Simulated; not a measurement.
# CoAs2: one candidate structure, part 2 of 3

Where does CoAs2 go from the start given, structure listed in a database for this formula (Pnnm, No. 58)?

DFT PBE, scalar-relativistic, plane waves, PAW.

## Step 3: Full relaxation

The input, input.yaml:

```yaml
crystal:
  lattice:
    - [5.06373413, 0.0, 0.0]
    - [0.0, 5.85637266, 0.0]
    - [0.0, 0.0, 3.09964675]
  atoms:
    - { symbol: Co, position: [0.5, 0.5, 0.5] }
    - { symbol: Co, position: [0.0, 0.0, 0.0] }
    - { symbol: As, position: [0.68725412, 0.13472964, 0.5] }
    - { symbol: As, position: [0.31274588, 0.86527036, 0.5] }
    - { symbol: As, position: [0.18725412, 0.36527036, 0.0] }
    - { symbol: As, position: [0.81274588, 0.63472964, 0.0] }
basis:
  ecutwfc: 420
kpoints:
  mp_grid: { grid: [8, 6, 12] }
hamiltonian:
  xc: pbe
scf:
  occupations: { method: gaussian, width: 0.1 }
output:
  forces: true
  stress: true
  eigenvalues: true
relax:
  adjacent_minimum: "off"
  f_tol: 0.01
  max_steps: 80
  cell: { stress_tol: 0.05 }
```

The run is started by

```console
$ dft run input.yaml --threads 1 --pin off --max-ram 2560MiB --backend cpu --events-out ev --progress --plain --runs-dir out
```

The log of the run:

```text
Warning: RAYON_NUM_THREADS=1 ignored (pool sized by the plan → 1); use --threads N
Engine: dft, x86_64-unknown-linux-gnu
Pseudopotentials: kind: paw
Pseudopotential: Co, paw, valence charge 17, recommended cutoff 420 eV (normal), Co.paw
Pseudopotential: As, paw, valence charge 15, recommended cutoff 420 eV (normal), As.paw
Functional definition: PBE
  parameter kappa = 0.804
  parameter beta = 0.06672455060314922
  exchange = pbe_x(kappa = kappa, mu = beta*pi^2/3)
  correlation = pbe_c(beta = beta)
Crystal: 6 atoms, lattice volume = 91.920 Å³
Basis set: ecut = 420 eV, 1785 PW (Γ), exchange–correlation on 72×80×48 points (8 copies of the dense FFT grid, shifted against one another)
Bands: 57, of which v1, the nominal top of the filled ones, is band 47 counted from 1 (46 counted from 0)
Symmetry: 8 space group operations
Space group: Pnnm (ITA 58), of the structure as read, at distance tolerance 4.5e-5 Å
k-points: 140 of 576
Non-local potential: Co, projectors of the file, l = 0: 3, l = 1: 2, l = 2: 3, l = 3: 1
Non-local potential: As, projectors of the file, l = 0: 2, l = 1: 2, l = 2: 3, l = 3: 1
PAW form: soft (Blöchl's): semilocal exchange-correlation on the pseudo side does not see the compensation charge
PAW one-centre angular grid: Co, 590 points (default); XC on 64 Gauss nodes
PAW one-centre angular grid: As, 590 points (default); XC on 64 Gauss nodes
Initial density: superposition of atomic densities (neutral atoms: chi_scale 0, normalization atom), corrected by the library's trained network
Initial wavefunctions: pseudopotential atomic-orbital guess
Functional: x = pbe(κ = 0.804, μ = 0.2195149727645171), c = pbe(β = 0.06672455060314922)
SCF iter   1: F=—  HF=-29678.635156 eV  |F-HF|=—  |Δ(HF+E_count)|=         —  Δρ=6.44e-3  dr2=1.95e-2  ethr=1.77e-3  ⟨swp⟩=5.6  Hψ=27098  notcnv=0  defer=49
preconditioner: auto → Kerker (q_TF=auto, 2.738 Å⁻¹)  [metal: Δε(μ)=0.004 eV  Ē_g=8.523 eV  σ=0.100 eV  W_gap=0.02  n_scr=38 (ndim 8)  ℏωp=23.9 eV  f_vac=0.000  D(μ)=2.30/eV (n_scr^D=10)]
SCF iter   2: F=—  HF=-29678.633232 eV  |F-HF|=—  |Δ(HF+E_count)|=   1.92e-3  Δρ=2.60e-3  dr2=3.68e-3  ethr=2.07e-5  ⟨swp⟩=2.0  Hψ=10538  notcnv=0  defer=78
SCF iter   3: F=—  HF=-29678.632739 eV  |F-HF|=—  |Δ(HF+E_count)|=   4.94e-4  Δρ=6.14e-4  dr2=3.32e-4  ethr=3.91e-6  ⟨swp⟩=1.2  Hψ=7691  notcnv=0  defer=78
SCF iter   4: F=—  HF=-29678.632714 eV  |F-HF|=—  |Δ(HF+E_count)|=   2.48e-5  Δρ=1.69e-4  dr2=2.25e-5  ethr=3.53e-7  ⟨swp⟩=2.5  Hψ=11868  notcnv=0  defer=78
SCF iter   5: F=—  HF=-29678.632613 eV  |F-HF|=—  |Δ(HF+E_count)|=   1.01e-4  Δρ=9.41e-5  dr2=7.83e-6  ethr=2.39e-8  ⟨swp⟩=2.0  Hψ=12775  notcnv=0  defer=78
SCF iter   6: F=—  HF=-29678.632611 eV  |F-HF|=—  |Δ(HF+E_count)|=   1.62e-6  Δρ=2.39e-5  dr2=6.43e-7  ethr=8.33e-9  ⟨swp⟩=2.0  Hψ=11117  notcnv=0  defer=78
SCF iter   7: F=-29678.632611 eV  HF=-29678.632611 eV  |F-HF|=1.17e-8  |Δ(HF+E_count)|=  6.08e-10  Δρ=1.10e-5  dr2=9.93e-8  ethr=1.06e-10  ⟨swp⟩=9.3  Hψ=37281  notcnv=0
SCF 1 converged in 7 iterations: F = -29678.632611 eV  dr2 = 9.93e-8
relax step   1: F+E_penalty+E_count = -29678.63261143 eV  Δ(F+E_penalty+E_count) = +0.000e0 eV  max|allowed force component| = 1.503e-1 eV/Å  Δτ_max = 0.0000 Å  P = +3.317 GPa  Ω = 91.920 Å³  (7 SCF iters, dr2 threshold 1.00e-7 eV, accepted)
Crystal: 6 atoms, lattice volume = 93.775 Å³
Basis set: ecut = 420 eV, 1829 PW (Γ), exchange–correlation on 72×80×48 points (8 copies of the dense FFT grid, shifted against one another)
Initial density: handed on by an earlier stage of this run
Initial wavefunctions: those handed on with the density
iter 1 solved again at ethr=2.16e-5 eV; its pass at ethr=3.10e-3 eV (dr2=2.03e-2 eV) is discarded
SCF iter   1: F=—  HF=-29678.658152 eV  |F-HF|=—  |Δ(HF+E_count)|=         —  Δρ=4.13e-3  dr2=2.01e-2  ethr=2.16e-5  ⟨swp⟩=1.7  Hψ=37917  notcnv=0
preconditioner: auto → Kerker (q_TF=auto, 2.729 Å⁻¹)  [metal: Δε(μ)=0.002 eV  Ē_g=8.378 eV  σ=0.100 eV  W_gap=0.01  n_scr=38 (ndim 8)  ℏωp=23.6 eV  f_vac=0.000  D(μ)=2.37/eV (n_scr^D=12)]
SCF iter   2: F=—  HF=-29678.656962 eV  |F-HF|=—  |Δ(HF+E_count)|=   1.19e-3  Δρ=2.09e-3  dr2=6.94e-3  ethr=2.13e-5  ⟨swp⟩=1.0  Hψ=7980  notcnv=0
SCF iter   3: F=—  HF=-29678.656051 eV  |F-HF|=—  |Δ(HF+E_count)|=   9.11e-4  Δρ=4.58e-4  dr2=4.32e-4  ethr=7.38e-6  ⟨swp⟩=1.0  Hψ=7981  notcnv=0
SCF iter   4: F=—  HF=-29678.655918 eV  |F-HF|=—  |Δ(HF+E_count)|=   1.33e-4  Δρ=2.49e-4  dr2=4.47e-5  ethr=4.59e-7  ⟨swp⟩=2.1  Hψ=10057  notcnv=0
SCF iter   5: F=—  HF=-29678.655919 eV  |F-HF|=—  |Δ(HF+E_count)|=   7.00e-7  Δρ=5.13e-5  dr2=3.65e-6  ethr=4.75e-8  ⟨swp⟩=2.0  Hψ=10906  notcnv=0
SCF iter   6: F=—  HF=-29678.655916 eV  |F-HF|=—  |Δ(HF+E_count)|=   3.26e-6  Δρ=3.91e-5  dr2=1.56e-6  ethr=6.38e-10  ⟨swp⟩=7.1  Hψ=37585  notcnv=0
SCF iter   7: F=-29678.655916 eV  HF=-29678.655916 eV  |F-HF|=1.12e-7  |Δ(HF+E_count)|=   1.63e-7  Δρ=1.85e-5  dr2=3.43e-7  ethr=6.38e-10  ⟨swp⟩=2.5  Hψ=29826  notcnv=0
SCF 2 converged in 7 iterations: F = -29678.655916 eV  dr2 = 3.43e-7
relax step   2: F+E_penalty+E_count = -29678.65591575 eV  Δ(F+E_penalty+E_count) = -2.330e-2 eV  max|allowed force component| = 3.885e-2 eV/Å  Δτ_max = 0.0097 Å  P = +0.476 GPa  Ω = 93.775 Å³  energy of the carried Pulay correction = -6.747e-4 eV  (7 SCF iters, dr2 threshold 6.00e-7 eV, accepted)
Crystal: 6 atoms, lattice volume = 94.011 Å³
Basis set: ecut = 420 eV, 1833 PW (Γ), exchange–correlation on 72×80×48 points (8 copies of the dense FFT grid, shifted against one another)
iter 1 solved again at ethr=3.42e-7 eV; its pass at ethr=3.10e-3 eV (dr2=3.22e-4 eV) is discarded
SCF iter   1: F=—  HF=-29678.656795 eV  |F-HF|=—  |Δ(HF+E_count)|=         —  Δρ=7.96e-4  dr2=3.44e-4  ethr=3.42e-7  ⟨swp⟩=3.0  Hψ=32788  notcnv=0
preconditioner: auto → Kerker (q_TF=auto, 2.728 Å⁻¹)  [metal: Δε(μ)=0.013 eV  Ē_g=8.366 eV  σ=0.100 eV  W_gap=0.07  n_scr=38 (ndim 8)  ℏωp=23.6 eV  f_vac=0.000  D(μ)=2.33/eV (n_scr^D=10)]
SCF iter   2: F=—  HF=-29678.656610 eV  |F-HF|=—  |Δ(HF+E_count)|=   1.85e-4  Δρ=4.03e-4  dr2=1.38e-4  ethr=3.42e-7  ⟨swp⟩=1.0  Hψ=7980  notcnv=0
SCF iter   3: F=—  HF=-29678.656578 eV  |F-HF|=—  |Δ(HF+E_count)|=   3.18e-5  Δρ=7.88e-5  dr2=1.00e-5  ethr=1.47e-7  ⟨swp⟩=2.2  Hψ=9471  notcnv=0
iter 4 did not close the SCF: its close was put off for the readings that it lacked (scf_convergence_deferred on its scf_iter line)
SCF iter   4: F=-29678.656577 eV  HF=-29678.656577 eV  |F-HF|=2.13e-7  |Δ(HF+E_count)|=   1.01e-6  Δρ=2.31e-5  dr2=4.51e-7  ethr=1.06e-8  ⟨swp⟩=2.8  Hψ=14970  notcnv=0
iter 5 did not close the SCF: its close was put off for the readings that it lacked (scf_convergence_deferred on its scf_iter line)
SCF iter   5: F=-29678.656577 eV  HF=-29678.656577 eV  |F-HF|=2.22e-7  |Δ(HF+E_count)|=   3.11e-8  Δρ=8.78e-6  dr2=9.61e-8  ethr=4.80e-10  ⟨swp⟩=2.0  Hψ=13257  notcnv=0
SCF iter   6: F=-29678.656577 eV  HF=-29678.656577 eV  |F-HF|=7.06e-10  |Δ(HF+E_count)|=   9.79e-8  Δρ=4.57e-6  dr2=1.96e-8  ethr=1.02e-10  ⟨swp⟩=2.0  Hψ=27132  notcnv=0
SCF 3 converged in 6 iterations: F = -29678.656577 eV  dr2 = 1.96e-8
relax step   3: F+E_penalty+E_count = -29678.65657682 eV  Δ(F+E_penalty+E_count) = -6.611e-4 eV  max|allowed force component| = 1.244e-2 eV/Å  Δτ_max = 0.0053 Å  P = +0.020 GPa  Ω = 94.011 Å³  energy of the carried Pulay correction = -7.595e-4 eV  (6 SCF iters, dr2 threshold 6.00e-7 eV, accepted)
Crystal: 6 atoms, lattice volume = 94.053 Å³
iter 1 solved again at ethr=4.95e-8 eV; its pass at ethr=3.10e-3 eV (dr2=4.66e-5 eV) is discarded
SCF iter   1: F=—  HF=-29678.656978 eV  |F-HF|=—  |Δ(HF+E_count)|=         —  Δρ=3.15e-4  dr2=5.72e-5  ethr=4.95e-8  ⟨swp⟩=3.0  Hψ=35688  notcnv=0
preconditioner: auto → Kerker (q_TF=auto, 2.728 Å⁻¹)  [metal: Δε(μ)=0.002 eV  Ē_g=8.363 eV  σ=0.100 eV  W_gap=0.01  n_scr=38 (ndim 8)  ℏωp=23.6 eV  f_vac=0.000  D(μ)=2.33/eV (n_scr^D=10)]
SCF iter   2: F=—  HF=-29678.656856 eV  |F-HF|=—  |Δ(HF+E_count)|=   1.22e-4  Δρ=1.60e-4  dr2=2.02e-5  ethr=4.95e-8  ⟨swp⟩=1.0  Hψ=7980  notcnv=0
SCF iter   3: F=—  HF=-29678.656851 eV  |F-HF|=—  |Δ(HF+E_count)|=   5.28e-6  Δρ=2.82e-5  dr2=1.13e-6  ethr=2.14e-8  ⟨swp⟩=2.0  Hψ=9841  notcnv=0
iter 4 did not close the SCF: its close was put off for the readings that it lacked (scf_convergence_deferred on its scf_iter line)
SCF iter   4: F=-29678.656851 eV  HF=-29678.656851 eV  |F-HF|=3.05e-8  |Δ(HF+E_count)|=   1.88e-7  Δρ=1.16e-5  dr2=8.12e-8  ethr=1.21e-9  ⟨swp⟩=2.1  Hψ=10840  notcnv=0
iter 5 did not close the SCF: its close was put off for the readings that it lacked (scf_convergence_deferred on its scf_iter line)
SCF iter   5: F=-29678.656851 eV  HF=-29678.656851 eV  |F-HF|=6.94e-9  |Δ(HF+E_count)|=  9.46e-11  Δρ=3.42e-6  dr2=8.89e-9  ethr=8.64e-11  ⟨swp⟩=2.4  Hψ=14846  notcnv=0
SCF iter   6: F=-29678.656851 eV  HF=-29678.656851 eV  |F-HF|=7.57e-10  |Δ(HF+E_count)|=   1.10e-9  Δρ=1.23e-6  dr2=1.11e-9  ethr=9.45e-12  ⟨swp⟩=2.0  Hψ=26614  notcnv=0
SCF 4 converged in 6 iterations: F = -29678.656851 eV  dr2 = 1.11e-9
relax step   4: F+E_penalty+E_count = -29678.65685080 eV  Δ(F+E_penalty+E_count) = -2.740e-4 eV  max|allowed force component| = 3.998e-3 eV/Å  Δτ_max = 0.0015 Å  P = -0.033 GPa  Ω = 94.053 Å³  energy of the carried Pulay correction = -7.747e-4 eV  (6 SCF iters, dr2 threshold 2.73e-7 eV, accepted)
Initial wavefunctions: pseudopotential atomic-orbital guess (no wavefunctions were taken with the density)
iter 1 solved again at ethr=9.87e-8 eV; its pass at ethr=3.10e-3 eV (dr2=9.28e-5 eV) is discarded
SCF iter   1: F=—  HF=-29678.657066 eV  |F-HF|=—  |Δ(HF+E_count)|=         —  Δρ=3.79e-4  dr2=3.47e-6  ethr=9.87e-8  ⟨swp⟩=3.2  Hψ=48645  notcnv=0
preconditioner: auto → Kerker (q_TF=auto, 2.728 Å⁻¹)  [metal: Δε(μ)=0.013 eV  Ē_g=8.365 eV  σ=0.100 eV  W_gap=0.08  n_scr=38 (ndim 8)  ℏωp=23.6 eV  f_vac=0.000  D(μ)=2.33/eV (n_scr^D=10)]
SCF iter   2: F=—  HF=-29678.657498 eV  |F-HF|=—  |Δ(HF+E_count)|=   4.32e-4  Δρ=1.97e-4  dr2=1.66e-6  ethr=3.69e-9  ⟨swp⟩=2.3  Hψ=14107  notcnv=0
SCF iter   3: F=—  HF=-29678.657685 eV  |F-HF|=—  |Δ(HF+E_count)|=   1.87e-4  Δρ=9.00e-6  dr2=1.37e-8  ethr=1.76e-9  ⟨swp⟩=2.0  Hψ=8260  notcnv=0
SCF iter   4: F=—  HF=-29678.657685 eV  |F-HF|=—  |Δ(HF+E_count)|=   1.80e-7  Δρ=3.29e-6  dr2=3.18e-9  ethr=1.46e-11  ⟨swp⟩=2.0  Hψ=14576  notcnv=0
SCF iter   5: F=—  HF=-29678.657685 eV  |F-HF|=—  |Δ(HF+E_count)|=   1.41e-8  Δρ=2.53e-6  dr2=1.37e-9  ethr=3.38e-12  ⟨swp⟩=2.0  Hψ=14570  notcnv=0
SCF iter   6: F=—  HF=-29678.657685 eV  |F-HF|=—  |Δ(HF+E_count)|=   2.39e-8  Δρ=7.44e-7  dr2=3.94e-10  ethr=1.46e-12  ⟨swp⟩=2.0  Hψ=11894  notcnv=0
SCF iter   7: F=-29678.657685 eV  HF=-29678.657685 eV  |F-HF|=2.18e-11  |Δ(HF+E_count)|=  3.49e-10  Δρ=1.29e-7  dr2=8.96e-12  ethr=1.00e-12  ⟨swp⟩=3.1  Hψ=29544  notcnv=0
SCF 5 converged in 7 iterations: F = -29678.657685 eV  dr2 = 8.96e-12
relax step   5: F+E_penalty+E_count = -29678.65768515 eV  Δ(F+E_penalty+E_count) = -8.343e-4 eV  max|allowed force component| = 3.973e-3 eV/Å  Δτ_max = 0.0000 Å  P = -0.020 GPa  Ω = 94.053 Å³  stress off target by 2.10e-2 GPa  SCF on the basis re-selected at this cell (its energy is not comparable with the rows above)  (7 SCF iters)
basis re-selected at this cell: Δ(F+E_penalty+E_count) = -8.343e-4 eV, ΔP = +0.013 GPa vs the last step (what re-selecting the basis moved, of the pressure what is left beyond the Pulay correction that the steps carried, after the strain that the cell walked since its last selection, with what the two solves' SCF thresholds leave and, on support functions, any second-order correction that the steps lacked; it is no measure of the basis error at this ecutwfc). This SCF's stress stands 2.10e-2 GPa from its target on what of the cell is left free (relax.cell.stress_tol is 5.00e-2 GPa) and its largest allowed force component is 3.97e-3 eV/Å (relax.f_tol is 1.00e-2 eV/Å): within both
SCF converged after 7 iterations
Free energy (F): -29678.657685 eV
Harris-Foulkes:  -29678.657685 eV  (|F-HF|=2.18e-11)
Internal energy: -29678.646025 eV  (E = F + TS)
E sigma→0 (E₀):  -29678.651855 eV
Entropy (-TS):   -0.011661 eV (-1.943 meV/atom)
Fermi energy:    14.180268 eV
--- Per-component energies (eV) ---
  E_band       = -1343.437909
  E_kinetic    = 1326.597023
  E_local      = -12671.023099  (includes V_loc(G=0)·N_el)
  E_nonlocal   = -1769.554479
  E_hartree    = 6279.563349
  E_xc         = -637.484532
  E_vxc        = -731.296011  (∫ρ·V_xc dr)
  E_paw        = -10375.616911  (= ΣΔE_a)
  E_vpaw       = -57.287933  (= ΣTr[D̂ρ^β])
  E_aug_tail   = 0.000205  (compensation charges beyond the density's cutoff)
  E_ewald      = -11831.127581
  E_smearing   = -0.011661  (= −TS)
  E_closure    = -0.000000  (closes the sum)
  Σ components = -29678.657685   (vs F -29678.657685, Δ=0.00e0)
--- Forces (eV/Å), atoms counted from 1 ---
  atom   1  Co     0.00000000     0.00000000     0.00000000
  atom   2  Co     0.00000000    -0.00000000     0.00000000
  atom   3  As    -0.00397324    -0.00081119    -0.00000000
  atom   4  As     0.00397324     0.00081119     0.00000000
  atom   5  As    -0.00397324     0.00081119    -0.00000000
  atom   6  As     0.00397324    -0.00081119     0.00000000
  max |Σ_I F_I| component: 8.67e-19 eV/Å
--- Stress (GPa, compression-positive) ---
       -0.017831      -0.000000      -0.000000
       -0.000000      -0.020860      -0.000000
       -0.000000      -0.000000      -0.021001
  P = ⅓ Tr σ = -0.0199 GPa (-0.199 kbar)
--- Band table (eV; the first three rows and the last of 140) ---
  k-point 0: bands = ["-80.6389", "-80.6389", "-44.0632", "-44.0631", "-43.9201", "-43.9201", "-43.8526", "-43.8526", "-21.6861", "-21.6821", "-21.6521", "-21.6441", "-21.6208", "-21.6205", "-21.6195", "-21.6164", "-21.5831", "-21.5801", "-21.5775", "-21.5772", "-21.5758", "-21.5710", "-21.5704", "-21.5663", "-21.5525", "-21.5468", "-21.5330", "-21.5257", "-0.2683", "2.5413", "3.3842", "3.9981", "7.7343", "8.8348", "10.1948", "10.4653", "11.2244", "11.2597", "12.0046", "12.0263", "12.2352", "12.5667", "12.9404", "12.9820", "13.0588", "13.1740", "14.4289", "14.8947", "17.1542", "18.3312", "18.4846", "18.9346", "19.1777", "19.3507", "20.3460", "20.7208", "23.4328"]
  k-point 1: bands = ["-80.6389", "-80.6388", "-44.0631", "-44.0630", "-43.9200", "-43.9200", "-43.8536", "-43.8536", "-21.6850", "-21.6812", "-21.6525", "-21.6448", "-21.6208", "-21.6193", "-21.6180", "-21.6168", "-21.5829", "-21.5804", "-21.5780", "-21.5776", "-21.5759", "-21.5717", "-21.5696", "-21.5657", "-21.5523", "-21.5468", "-21.5328", "-21.5258", "-0.1737", "2.6063", "3.4589", "4.0614", "7.8420", "8.9059", "10.1670", "10.5313", "11.2040", "11.2947", "12.0211", "12.0359", "12.0898", "12.5429", "12.8778", "12.9154", "13.0271", "13.0789", "14.0437", "14.9900", "16.5437", "17.7670", "18.5195", "18.5279", "18.8029", "19.2143", "20.5798", "21.5614", "22.4795"]
  k-point 2: bands = ["-80.6387", "-80.6387", "-44.0628", "-44.0627", "-43.9198", "-43.9198", "-43.8562", "-43.8562", "-21.6821", "-21.6787", "-21.6536", "-21.6467", "-21.6214", "-21.6180", "-21.6152", "-21.6140", "-21.5825", "-21.5812", "-21.5791", "-21.5787", "-21.5762", "-21.5736", "-21.5676", "-21.5641", "-21.5518", "-21.5468", "-21.5321", "-21.5259", "0.1071", "2.7857", "3.6769", "4.2435", "8.1601", "9.1000", "10.0852", "10.6995", "11.1583", "11.1700", "11.3960", "12.0241", "12.2675", "12.3531", "12.7279", "12.7745", "12.9351", "12.9420", "13.7448", "15.0444", "15.4717", "16.6710", "17.0868", "18.3261", "18.6913", "19.2543", "21.0031", "21.0172", "23.3807"]
  k-point 139: bands = ["-80.6381", "-80.6381", "-44.0616", "-44.0616", "-43.9190", "-43.9190", "-43.8671", "-43.8671", "-21.6705", "-21.6705", "-21.6551", "-21.6551", "-21.6245", "-21.6245", "-21.5992", "-21.5992", "-21.5853", "-21.5853", "-21.5810", "-21.5810", "-21.5790", "-21.5790", "-21.5554", "-21.5554", "-21.5471", "-21.5471", "-21.5302", "-21.5302", "2.9706", "2.9706", "4.6683", "4.6683", "8.2037", "8.2037", "8.3897", "8.3897", "11.2448", "11.2448", "11.3090", "11.3090", "12.5001", "12.5001", "12.5471", "12.5471", "13.6438", "13.6438", "13.7066", "13.7066", "16.2680", "16.2680", "16.9753", "16.9753", "17.2394", "17.2394", "20.5941", "20.5941", "20.7834"]
--- Relaxed structure (4 steps of the walk, 4 accepted, 1 SCFs on fresh bases) ---
  F+E_penalty+E_count = -29678.65768515 eV   max|allowed force component| = 3.973e-3 eV/Å   (the final SCF, on the basis selected at the relaxed cell)
  cell:  # Å, volume = 94.0530 Å³
    - [5.113437831947846, -4.321860808399224e-34, 1.9988606238846407e-33]
    - [-4.998372116080018e-34, 5.899693628312005, 6.247965145100023e-35]
    - [1.2235559129813553e-33, 3.306907872922582e-35, 3.1176705284299002]
  atoms:
    - { symbol: Co, position: [0.5, 0.5, 0.5] }
    - { symbol: Co, position: [6.066483896095855e-20, -2.468427097409712e-20, -2.205832672611117e-34] }
    - { symbol: As, position: [0.6881405713120778, 0.13608239412893572, 0.5] }
    - { symbol: As, position: [0.31185942868792216, 0.8639176058710646, 0.5] }
    - { symbol: As, position: [0.18814057131207781, 0.3639176058710643, 1.5610321444354117e-34] }
    - { symbol: As, position: [0.8118594286879224, 0.6360823941289357, 6.290243546507042e-35] }
```

It took 3.4 min on 1 thread of Intel Xeon Platinum 8488C (Sapphire Rapids), shared host; peak memory 0.8 GiB.

The steps of the relaxation:

```
step  energy from step 1 (eV/cell)  largest force component (eV/Å)  pressure (GPa)  volume (Å³)
   1                        0.0000                          0.1503            3.32        91.92
   2                       -0.0233                          0.0388            0.48        93.77
   3                       -0.0240                          0.0124            0.02        94.01
   4                       -0.0242                          0.0040           -0.03        94.05
   5                       -0.0251                          0.0040           -0.02        94.05
```

Step 1 is the start. Step 5 repeats the geometry before it on a plane-wave basis chosen anew for that cell, so its energy need not be comparable with the rows above.

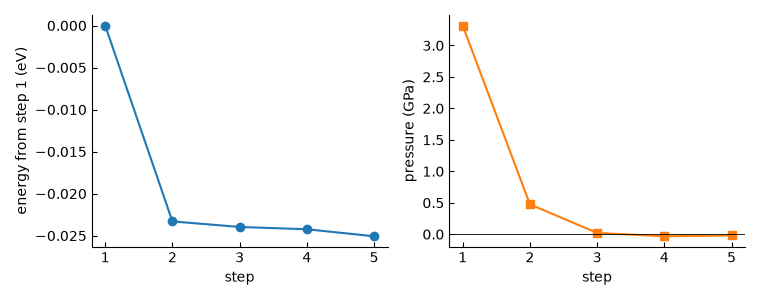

Energy and pressure along the relaxation.

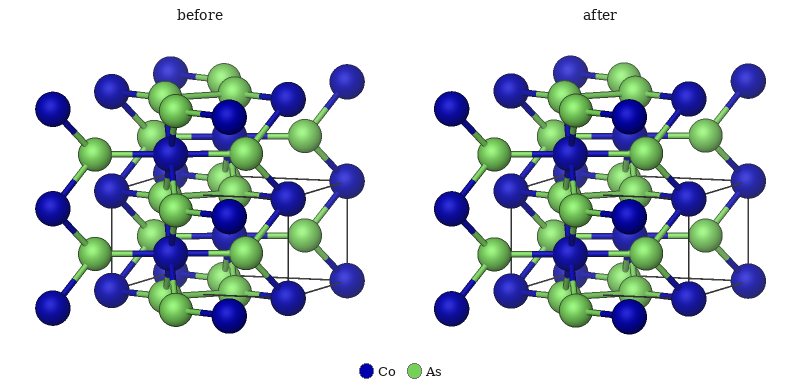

Before and after, at one scale. The change is too small to see at this scale.

|  | before | after | change |
| --- | --- | --- | --- |
| a (Å) | 5.064 | 5.113 | +1.0 % |
| b (Å) | 5.856 | 5.900 | +0.7 % |
| c (Å) | 3.100 | 3.118 | +0.6 % |
| volume (Å³/atom) | 15.32 | 15.68 | +2.3 % |
| shortest distance (Å) | 2.340 | 2.353 | +0.5 % |
| space group (0.01 Å) | Pnnm | Pnnm | same |

The run keeps the 8 symmetry operations of the start, so it could not have lowered the symmetry.

[end of part 2 of 3]
